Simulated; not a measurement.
Single-point calculation of Ti

Ti (slab, 7 atoms in the cell), computed with DFT PBE, scalar-relativistic, plane waves, PAW, no spin polarisation.

The structure derives from an entry of the Crystallography Open Database. It belongs to a series of runs on one base structure; here: (0 0 1) slab cut from the bulk.

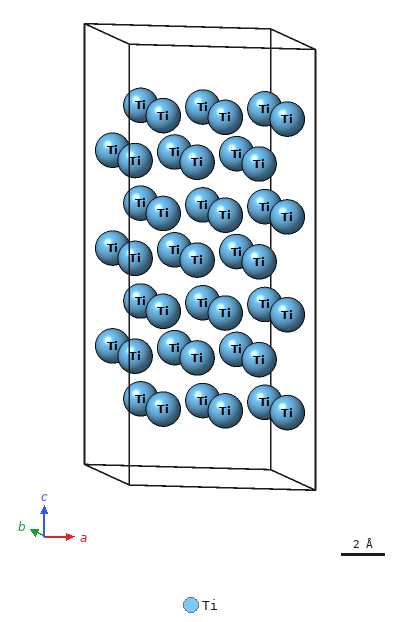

**Figure 1.** The structure (spheres-only view of the 3 × 2 repeat of the cell, with the vacuum cut short, seen slightly off an axis). An atom can appear more than once, as a periodic image.

Key numbers:

- outcome: converged
- electrons treated: 84
- free energy: −17495.7417 eV
- work function, top face: 4.48 eV
- work function, bottom face: 4.48 eV
- Fermi energy: 5.678 eV
- gap on the k-point mesh: none (metallic)
- work function (upper face): 4.48 eV
- largest force (length of the vector): 0.635 eV/Å
- hardware: 1 thread of Intel Xeon (Sapphire Rapids), 32 GiB of memory available, shared host
- wall time: 18 s
- peak memory: 0.52 GiB

The program warns: the exchange-correlation potential is rough where the density is thin.

The input:
```yaml
crystal:
  lattice:
    - [2.9384580613, 0.0, 0.0]
    - [-1.4692290307, 2.5447793291, 0.0]
    - [0.0, 0.0, 28.9519020424]
  atoms:
    - { symbol: Ti, position: [0.6666666667, 0.3333333333, 0.2590503377] }
    - { symbol: Ti, position: [0.3333333333, 0.6666666667, 0.3393668918] }
    - { symbol: Ti, position: [0.6666666667, 0.3333333333, 0.4196834459] }
    - { symbol: Ti, position: [0.3333333333, 0.6666666667, 0.5] }
    - { symbol: Ti, position: [0.6666666667, 0.3333333333, 0.5803165541] }
    - { symbol: Ti, position: [0.3333333333, 0.6666666667, 0.6606331082] }
    - { symbol: Ti, position: [0.6666666667, 0.3333333333, 0.7409496623] }
basis:
  ecutwfc: 420
kpoints:
  mp_grid: { grid: [12, 12, 1] }
hamiltonian:
  xc: pbe
scf:
  occupations: { method: gaussian, width: 0.1 }
output:
  forces: true
  stress: true
  eigenvalues: true
  write_density: true
  write_potential: true
  elf: true
  volumetric_format: npy
efield:
  axis: 3
  dipole_correction: true
  ramp_width: 0.04
```

Command:
```bash
dft run input.yaml --threads 1 --pin off --max-ram 2560MiB --backend cpu --events-out ev --progress --plain --runs-dir out
```

Output:
```
Engine: dft, x86_64-unknown-linux-gnu
Pseudopotentials: kind: paw
Pseudopotential: Ti, paw, valence charge 12, recommended cutoff 420 eV (normal), Ti.paw
Functional definition: PBE
  parameter kappa = 0.804
  parameter beta = 0.06672455060314922
  exchange = pbe_x(kappa = kappa, mu = beta*pi^2/3)
  correlation = pbe_c(beta = beta)
Crystal: 7 atoms, lattice volume = 216.494 Å³
Basis set: ecut = 420 eV, 4177 PW (Γ), exchange–correlation on 40×40×400 points (8 copies of the dense FFT grid, shifted against one another)
Bands: 51, of which v1, the nominal top of the filled ones, is band 42 counted from 1 (41 counted from 0)
Symmetry: 6 space group operations
k-points: 19 of 144 (time reversal used)
Non-local potential: Ti, projectors of the file, l = 0: 3, l = 1: 2, l = 2: 3, l = 3: 1
PAW form: soft (Blöchl's): semilocal exchange-correlation on the pseudo side does not see the compensation charge
PAW one-centre angular grid: Ti, 590 points (default); XC on 64 Gauss nodes
Initial density: superposition of atomic densities (neutral atoms: chi_scale 0, normalization atom), corrected by the library's trained network
Initial wavefunctions: pseudopotential atomic-orbital guess
Functional: x = pbe(κ = 0.804, μ = 0.2195149727645171), c = pbe(β = 0.06672455060314922)
SCF iter   1: F=—  HF=-17495.789165 eV  |F-HF|=—  |Δ(HF+E_count)|=         —  Δρ=1.12e-2  dr2=5.94e0  ethr=1.77e-3  p=0.000 e·Å  D=1.29e-13 V/Å  ΔV_dip=-0.00 eV  dr2_dipole=3.74e-7  V_vac-E_F(+/−)=4.16/4.16 eV  ⟨swp⟩=9.5  Hψ=4458  notcnv=0
efield: sawtooth ramp at fractional position 0.9800 (placed from the atoms, in the widest stretch of the axis that holds none; the zero of the levels goes with the place), width 0.0400; the density the first Hamiltonian is built on has a dipole p = 0.000 e·Å; the dipole correction subtracts the counter field D = 1.29e-13 V/Å, which shifts the + side's vacuum level by -0.00 eV against the − side's; the planar-averaged density in the ramp window peaks in size at 1.3e-4 e/Å³
preconditioner: auto → LDOS  [metal: Δε(μ)=0.025 eV  Ē_g=2.233 eV  σ=0.100 eV  W_gap=0.14  n_scr=20 (ndim 8)  ℏωp=13.4 eV  f_vac=0.387  D(μ)=12.79/eV (n_scr^D=144)  β→1.0]
SCF iter   2: F=—  HF=-17495.742287 eV  |F-HF|=—  |Δ(HF+E_count)|=   4.69e-2  Δρ=2.64e-3  dr2=2.12e-2  ethr=1.77e-3  p=0.000 e·Å  D=1.06e-5 V/Å  ΔV_dip=-0.00 eV  dr2_dipole=1.19e-6  V_vac-E_F(+/−)=4.40/4.40 eV  ⟨swp⟩=1.2  Hψ=1125  notcnv=0  defer=2
SCF iter   3: F=—  HF=-17495.742225 eV  |F-HF|=—  |Δ(HF+E_count)|=   6.23e-5  Δρ=1.30e-3  dr2=1.57e-2  ethr=2.53e-5  p=0.000 e·Å  D=9.68e-7 V/Å  ΔV_dip=-0.00 eV  dr2_dipole=4.81e-8  V_vac-E_F(+/−)=4.43/4.43 eV  ⟨swp⟩=2.9  Hψ=1894  notcnv=0  defer=10
SCF iter   4: F=—  HF=-17495.741723 eV  |F-HF|=—  |Δ(HF+E_count)|=   5.01e-4  Δρ=3.92e-4  dr2=1.80e-3  ethr=1.87e-5  p=0.000 e·Å  D=3.33e-7 V/Å  ΔV_dip=-0.00 eV  dr2_dipole=1.63e-8  V_vac-E_F(+/−)=4.45/4.45 eV  ⟨swp⟩=1.3  Hψ=965  notcnv=0  defer=10
SCF iter   5: F=—  HF=-17495.741769 eV  |F-HF|=—  |Δ(HF+E_count)|=   4.54e-5  Δρ=1.74e-4  dr2=2.74e-4  ethr=2.15e-6  p=-0.000 e·Å  D=-5.61e-7 V/Å  ΔV_dip=0.00 eV  dr2_dipole=5.51e-10  V_vac-E_F(+/−)=4.47/4.47 eV  ⟨swp⟩=1.8  Hψ=1128  notcnv=0  defer=10
SCF iter   6: F=—  HF=-17495.741779 eV  |F-HF|=—  |Δ(HF+E_count)|=   1.06e-5  Δρ=5.72e-5  dr2=2.66e-5  ethr=3.26e-7  p=-0.000 e·Å  D=-2.17e-7 V/Å  ΔV_dip=0.00 eV  dr2_dipole=6.71e-10  V_vac-E_F(+/−)=4.48/4.48 eV  ⟨swp⟩=1.9  Hψ=1122  notcnv=0  defer=10
SCF iter   7: F=—  HF=-17495.741727 eV  |F-HF|=—  |Δ(HF+E_count)|=   5.25e-5  Δρ=1.83e-5  dr2=1.03e-6  ethr=3.17e-8  p=-0.000 e·Å  D=-1.89e-7 V/Å  ΔV_dip=0.00 eV  dr2_dipole=2.77e-10  V_vac-E_F(+/−)=4.48/4.48 eV  ⟨swp⟩=2.0  Hψ=1171  notcnv=0  defer=5
SCF iter   8: F=-17495.741727 eV  HF=-17495.741727 eV  |F-HF|=4.32e-8  |Δ(HF+E_count)|=   5.01e-7  Δρ=5.90e-6  dr2=7.97e-8  ethr=1.19e-10  p=-0.000 e·Å  D=-9.51e-8 V/Å  ΔV_dip=0.00 eV  dr2_dipole=1.06e-12  V_vac-E_F(+/−)=4.48/4.48 eV  ⟨swp⟩=18.6  Hψ=7953  notcnv=0
SCF 1 converged in 8 iterations: F = -17495.741727 eV  dr2 = 7.97e-8
  Residual-converged pass: ⟨swp⟩=1.0  Hψ=1045  notcnv=0  max |occ|·‖R‖ = 7.1e-9 eV (tolerance 1.0e-8 eV)  dr2=7.97e-8  dr2_onsite=4.03e-9  max |Δocc| = 5.2e-11
  greatest PAW one-centre occupation: 0.999 electrons in one spin orbital (limit 2), on the Ti atom at site 4 (counted from 0), in its partial waves of l = 0
WARN: The output density's exchange-correlation potential varies sharply where the density is thin. Do not read a vacuum level from v_tot or v_xc, or from such a field of the output density. On a cell that repeats whose density bears no net charge and no dipole along the vacuum's axis use v_es (v_loc + v_h of the components); under efield.dipole_correction with no amplitude use v_es + v_field, which holds any external_charges[].barrier, or the levels of the report's work_function block, which leave it out; under a non-zero efield.amplitude the vacuum is tilted and has no level; on a cell that repeats and bears such a dipole with no correction it is tilted too, and efield.dipole_correction with no amplitude gives each side of its ramp a level where efield: is served; in a cell that repeats whose density bears a net charge (total_charge, or a fill off its count) it is curved and has none; of a slab under crystal.periodic whose density bears no net charge use v_es, which has a level on each side, short of where the two are joined; of another it falls or rises all the way out and has none; of a slab beside external_charges read slab_vacuum_level instead, which it has where they leave it neutral. The grid or the basis barely resolves most such structure, and the values can differ between equally converged runs; as a rule a tighter scf.convergence.dr2_threshold does not remove it. Where the density itself ripples (under the LDA too) a higher basis.ecutwfc lessens it. The files hold the spikes' plane waves up to the density's cutoff. Files: v_tot_of_output_density and the like, and their columns of v_z.tsv (output.write_potential); v_xc_of_output_density and the like, and their columns of v_comp_z.tsv (output.write_potential_components). Measured: with its Gaussian average of σ = 0.25 Å subtracted twice, the exchange-correlation potential is over 0.1 eV at 448 of the grid points where the equally averaged density (valence and model cores) is under 1e-3 e/Å³, and 1.05 eV at the most among them, at an averaged density of 1.4e-7 e/Å³. The input density's (outcome.potential() and, of a run that writes arrays, v_tot and v_xc) is over 0.1 eV, so measured, at 126 points of its own thin density, 0.157 eV at the most. See output.write_potential in the manual, Limitations
SCF converged after 8 iterations
Free energy (F): -17495.741727 eV
Harris-Foulkes:  -17495.741727 eV  (|F-HF|=4.32e-8)
Internal energy: -17495.682652 eV  (E = F + TS)
E sigma→0 (E₀):  -17495.712190 eV
Entropy (-TS):   -0.059075 eV (-8.439 meV/atom)
Fermi energy:    5.677635 eV
Dipole field:    D = -0.000001 V/Å  (p = -0.000002 e·Å, saw-weighted, corrected)
Work function:   Φ+ = 4.4796 eV   Φ− = 4.4796 eV
Levels:          The Fermi level and band energies are counted from a zero that moves with the ramp; work functions are not
--- Per-component energies (eV) ---
  E_band       = -1748.372278
  E_kinetic    = 1902.435316
  E_local      = -86080.606127  (includes V_loc(G=0)·N_el)
  E_nonlocal   = 58.308300
  E_hartree    = 42208.856672
  E_xc         = -679.308552
  E_vxc        = -849.534069  (∫ρ·V_xc dr)
  E_paw        = -7333.362586  (= ΣΔE_a)
  E_vpaw       = -1196.654439  (= ΣTr[D̂ρ^β])
  E_aug_tail   = 0.000817  (compensation charges beyond the density's cutoff)
  E_efield     = 0.000000  (sawtooth field / dipole correction)
  E_vefield    = 0.000000  (∫n·V_field dr)
  E_ewald      = 32427.993507
  E_smearing   = -0.059075  (= −TS)
  E_closure    = -0.000000  (closes the sum)
  Σ components = -17495.741727   (vs F -17495.741727, Δ=0.00e0)
--- Forces (eV/Å), atoms counted from 1 ---
  atom   1  Ti     0.00000000    -0.00000000     0.53504473
  atom   2  Ti    -0.00000000     0.00000000    -0.63476776
  atom   3  Ti     0.00000000    -0.00000000     0.09367199
  atom   4  Ti    -0.00000000     0.00000000    -0.00000124
  atom   5  Ti     0.00000000    -0.00000000    -0.09367053
  atom   6  Ti     0.00000000     0.00000000     0.63476749
  atom   7  Ti     0.00000000    -0.00000000    -0.53504426
  max |Σ_I F_I| component: 4.13e-7 eV/Å
--- Stress (GPa, compression-positive) ---
       -1.200558       0.000000       0.000000
        0.000000      -1.200558      -0.000000
        0.000000      -0.000000      -1.477153
  P = ⅓ Tr σ = -1.2928 GPa (-12.928 kbar)
--- Band table (eV; the first three rows and the last of 19) ---
  k-point 0: bands = ["-51.2446", "-51.2446", "-51.1322", "-51.0773", "-51.0516", "-51.0047", "-50.9950", "-27.7316", "-27.6951", "-27.6245", "-27.4602", "-27.3001", "-27.2082", "-27.2082", "-27.2081", "-27.2081", "-27.1311", "-27.0986", "-27.0986", "-27.0555", "-27.0555", "-27.0535", "-27.0387", "-27.0387", "-27.0031", "-27.0031", "-26.9959", "-26.9959", "-0.3575", "0.0735", "0.6827", "1.4193", "2.1447", "2.7019", "2.9480", "5.5426", "5.5960", "5.7975", "5.9455", "6.1131", "6.2951", "6.3159", "6.3159", "6.3379", "6.3379", "6.3658", "6.4226", "6.4226", "6.4381", "6.4381", "6.5099"]
  k-point 1: bands = ["-51.2395", "-51.2395", "-51.1259", "-51.0717", "-51.0471", "-51.0010", "-50.9919", "-27.7185", "-27.6859", "-27.6188", "-27.4609", "-27.3114", "-27.2421", "-27.2350", "-27.2158", "-27.2158", "-27.1437", "-27.1262", "-27.1081", "-27.0847", "-27.0640", "-27.0601", "-27.0564", "-27.0458", "-27.0248", "-27.0242", "-27.0086", "-27.0006", "-0.1654", "0.2601", "0.8623", "1.5927", "2.3158", "2.8702", "3.1065", "5.4638", "5.5370", "5.6439", "5.8097", "5.9803", "6.0254", "6.1329", "6.1752", "6.2308", "6.2994", "6.4195", "6.4221", "6.4429", "6.5071", "6.5362", "6.5634"]
  k-point 2: bands = ["-51.2256", "-51.2256", "-51.1084", "-51.0562", "-51.0345", "-50.9914", "-50.9837", "-27.6822", "-27.6610", "-27.6043", "-27.4691", "-27.3630", "-27.3283", "-27.2955", "-27.2366", "-27.2366", "-27.2106", "-27.1899", "-27.1564", "-27.1337", "-27.1098", "-27.1006", "-27.0870", "-27.0755", "-27.0649", "-27.0569", "-27.0240", "-27.0139", "0.3848", "0.7903", "1.3655", "2.0688", "2.7770", "3.3201", "3.5214", "5.1303", "5.1472", "5.4164", "5.4570", "5.5940", "5.6933", "5.8363", "5.9025", "6.0040", "6.1585", "6.4006", "6.4210", "6.6222", "6.6662", "6.6769", "6.6965"]
  k-point 18: bands = ["-51.1589", "-51.1589", "-51.0165", "-50.9728", "-50.9728", "-50.9533", "-50.9533", "-27.5751", "-27.5723", "-27.5666", "-27.5655", "-27.5407", "-27.5402", "-27.5095", "-27.5049", "-27.4662", "-27.4054", "-27.3982", "-27.3845", "-27.3497", "-27.3225", "-27.2846", "-27.2685", "-27.2599", "-27.1969", "-27.1630", "-27.1412", "-27.1309", "4.0517", "4.2113", "4.3275", "4.3397", "4.3575", "4.3984", "4.4380", "4.4424", "4.4479", "4.4899", "4.5457", "4.9627", "4.9905", "5.4722", "5.5824", "5.6119", "5.7725", "5.7758", "5.7766", "5.8172", "5.9533", "5.9753", "7.1673"]
```

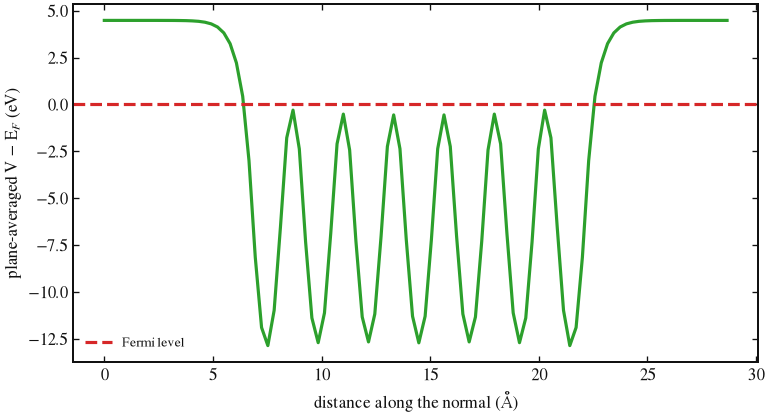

**Figure 2.** Plane average of the electrostatic potential energy of an electron across the cell, from the Fermi level. The vacuum level lies 4.48 eV above the Fermi level.

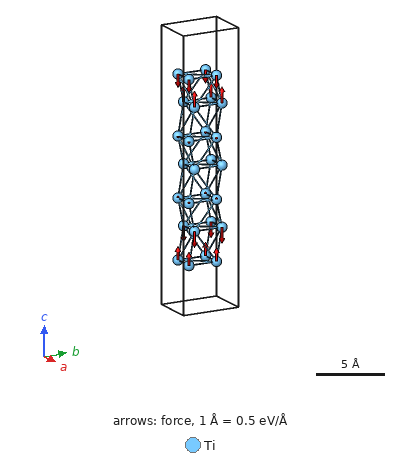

**Figure 3.** Forces on the atoms as red arrows (ball-and-stick view of the 2 × 2 repeat of the cell, with the vacuum cut short, seen slightly off an axis). The largest act on Ti2, Ti6 (0.63 eV/Å); Ti1, Ti7 (0.54 eV/Å). Atoms are counted from 1 in the order of the input and aren't labelled in the picture. The geometry is not a stationary point of this energy.

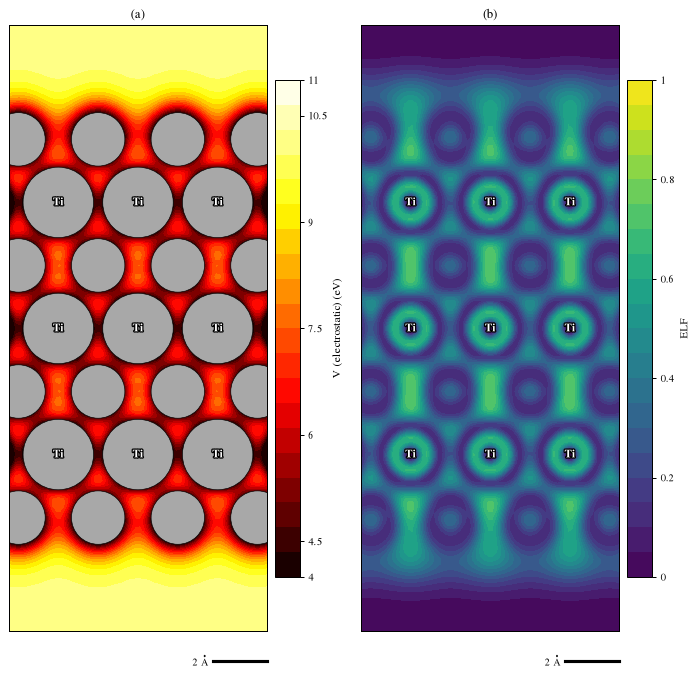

**Figure 4.** (a) electrostatic potential (local pseudopotential plus Hartree) felt by an electron; (b) ELF on the (010) plane of the calculation cell, a cut from vacuum to vacuum. Grey discs, where drawn, cover atomic cores. Atoms in the plane: Ti. Ti–Ti (2.94 Å): the ELF is about 0.25 at the midpoint; no shared electron pair. The strong features right at Ti lie inside the PAW spheres (semicore, d or f shells) and say nothing about bonding. In a PAW calculation such maps are meaningful between the atoms, not at the nuclei.

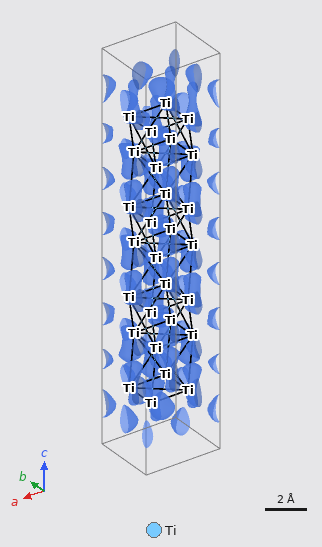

**Figure 5.** Isosurface of the electron localisation function at 0.55 (blue), seen at an oblique angle. Core shells and regions of very low density are left out. Sticks mark near contacts. Along the contacts the grid gives the following. Ti–Ti (2.88 Å): the ELF is about 0.20 at the midpoint (no shared electron pair). Ti–Ti (2.94 Å): the ELF is about 0.25 at the midpoint (no shared electron pair).
